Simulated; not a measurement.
The calculation's input:

```
crystal:
  lattice:
    - [4.0266104808, 0.0, 0.0]
    - [-2.0133052404, 3.4871469675, 0.0]
    - [0.0, 0.0, 28.2707100106]
  atoms:
    - { symbol: Se, position: [0.0, 0.0, 0.1591753443] }
    - { symbol: In, position: [0.6666666667, 0.3333333333, 0.2049979901] }
    - { symbol: In, position: [0.6666666667, 0.3333333333, 0.3038451606] }
    - { symbol: Se, position: [0.0, 0.0, 0.3496677304] }
    - { symbol: Se, position: [0.0, 0.0, 0.4596755794] }
    - { symbol: In, position: [-0.6666666667, -0.3333333333, 0.5054982252] }
    - { symbol: In, position: [-0.6666666667, -0.3333333333, 0.6043453957] }
    - { symbol: Se, position: [0.0, 0.0, 0.6501679655] }
basis:
  ecutwfc: 420
kpoints:
  mp_grid: { grid: [9, 9, 1] }
hamiltonian:
  xc: pbe
  pseudopotentials: { kind: paw, paw: { folder: soft_1 } }
  dispersion: d3bj
scf:
  occupations: { method: gaussian, width: 0.05 }
output:
  forces: true
  eigenvalues: true
  write_density: true
  write_potential: true
  elf: true
  volumetric_format: npy
efield:
  axis: 3
  dipole_correction: true
  ramp_width: 0.04
```

Run with:

```sh
dft run input.yaml --threads 1 --pin off --max-ram 3072MiB --backend cpu --events-out ev --progress --plain --runs-dir out
```

A point of a scan over the structure, not its minimum; not relaxed (largest force 0.4 eV/Å); PAW files of the earlier set (soft_1).

These are results of DFT PBE+D3(BJ), scalar-relativistic, plane waves, PAW, not measurements.

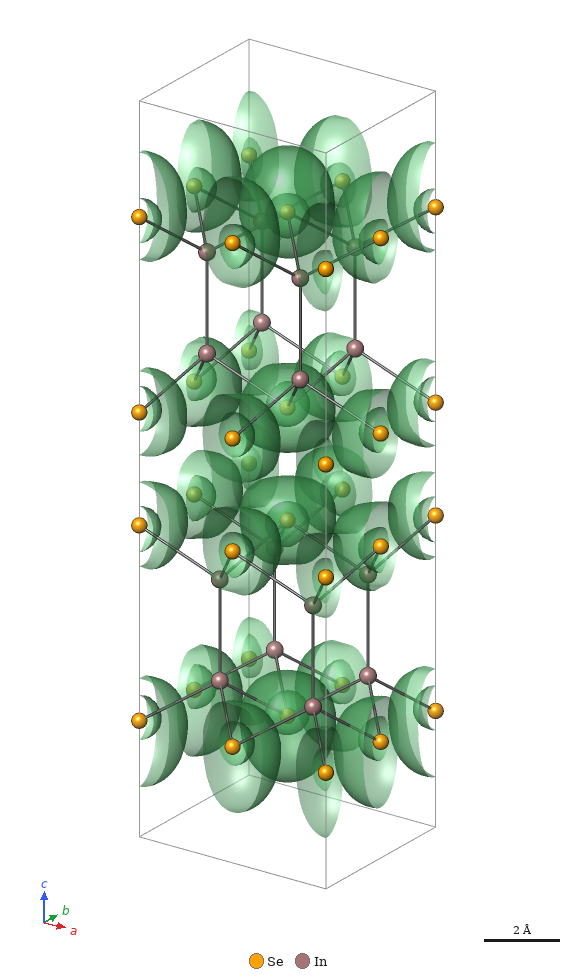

InSe (slab). Isosurface of the electron localisation function at 0.65 (green), seen slightly off an axis. Core shells and regions of very low density are left out. Sticks mark near contacts.

**What do the ELF domains correspond to?**

The surface consists of four regions wrapped around Se (the valence shell of each), counted in one cell of 8 atoms. Counts are for one cell; the picture repeats the cell along the surface.

Values along some short contacts:
In–Se (2.66 Å): the ELF is about 0.50 at the midpoint. In–In (2.79 Å): the ELF reaches about 0.55 near the midpoint.

**Does the calculation give a band gap?**

It is gapped, with a Kohn–Sham gap of 0.86 eV on the k-point mesh (the band edges may lie off the mesh, which would make the gap smaller).

Cost: a run of the PBE+D3(BJ) single point behind this (8 atoms in its input) took 13 s of wall time on one thread of AMD EPYC 9R45 (Zen 5), with a peak memory of 0.7 GiB. The host was shared with other jobs. The program was a development build.
